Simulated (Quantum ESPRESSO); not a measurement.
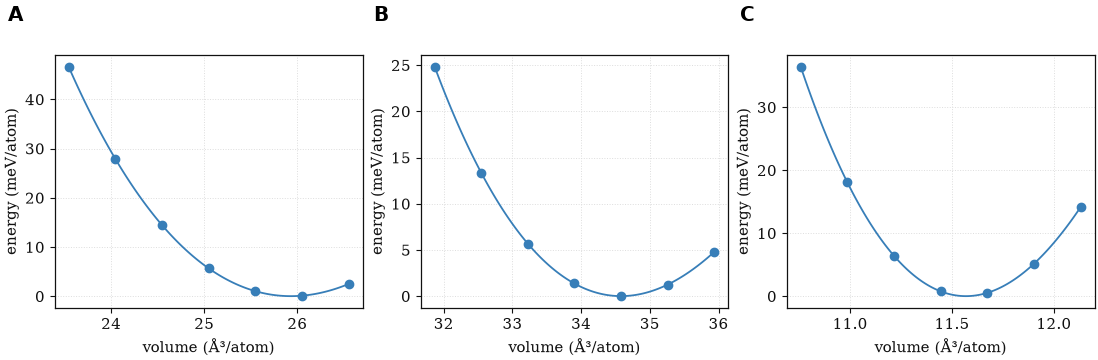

Each panel shows the energy against volume for one of these solids: AgI, F-43m (No. 216); GaN, F-43m (No. 216); HgS, F-43m (No. 216).

Computed with Quantum ESPRESSO 7.5: plane-wave DFT, no spin polarisation; energies at scaled volumes of the given cell, shape and fractions fixed, counted from the fit's minimum, third-order Birch-Murnaghan fit. Level: PBE with D3(BJ).

Which panel belongs to which solid?

Answer. A is HgS (energy from 0.09 meV/atom to 46.61 meV/atom, V0 25.93 Å³/atom, B0 56.1 GPa); B is AgI (energy from 0.00 meV/atom to 24.82 meV/atom, V0 34.58 Å³/atom, B0 31.3 GPa); C is GaN (energy from 0.53 meV/atom to 36.42 meV/atom, V0 11.57 Å³/atom, B0 180 GPa).

For HgS, limits of the calculation: spin-orbit coupling left out, heavy elements.

Time and hardware: 9 timed runs behind this (inputs of 2 atoms) took 24 s to 5.9 min of wall time each (median 39 s), on one thread of Arm Neoverse V1. The hosts were shared, so the times are rough.
